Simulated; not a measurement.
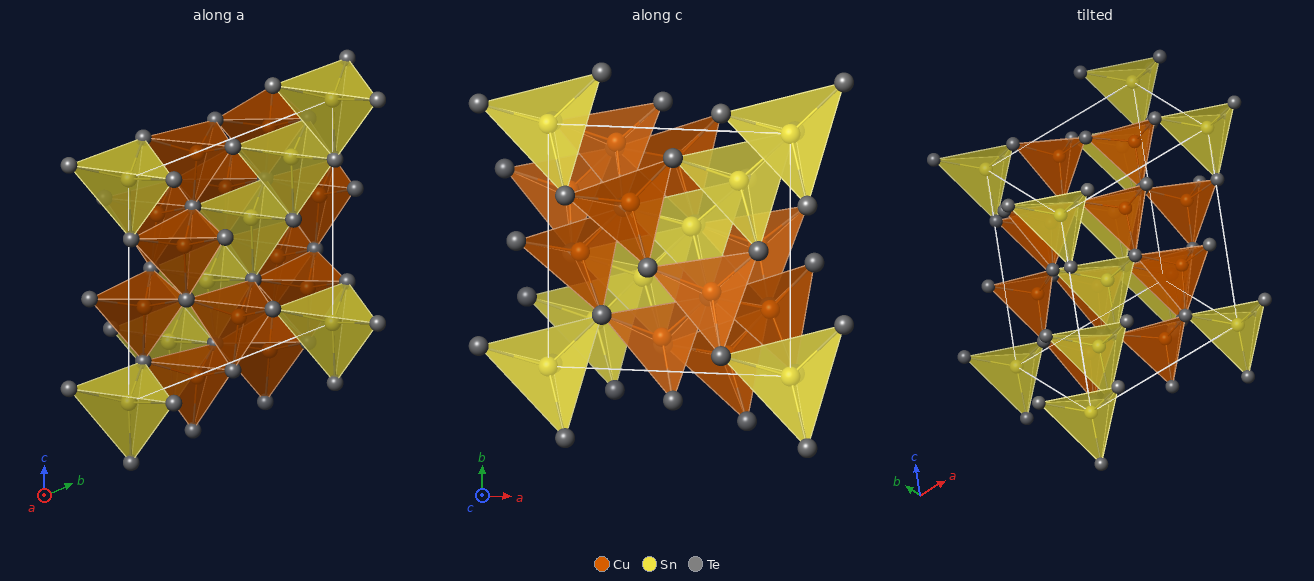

View along the a axis, along the c axis and slightly off an axis, drawn as a polyhedral model. The unit cell is outlined; an atom on or near a face, edge or corner is repeated at each equivalent position. A few atoms beyond the faces are included.

The composition is Cu₂SnTe₃.

### To which atoms is each Cu bonded?

Four Te in a distorted tetrahedral arrangement.

### What lies around Sn?

Four Te in a distorted tetrahedral arrangement.

### Is the bonded network molecular, chain-like, layered or three-dimensional?

The bonds build a three-dimensional framework.

### State the type of polyhedra and their mode of sharing.

The polyhedra are CuTe4 tetrahedra and SnTe4 tetrahedra; they share corners.

It goes back to a structure listed in the Materials Project. The cell is a frame of a molecular-dynamics run on it. It was the input of a calculation with the program.

At this level of theory the cell isn't at rest (forces up to 0.8 eV/Å), so its distances can differ from those at equilibrium, the more so the softer the solid.
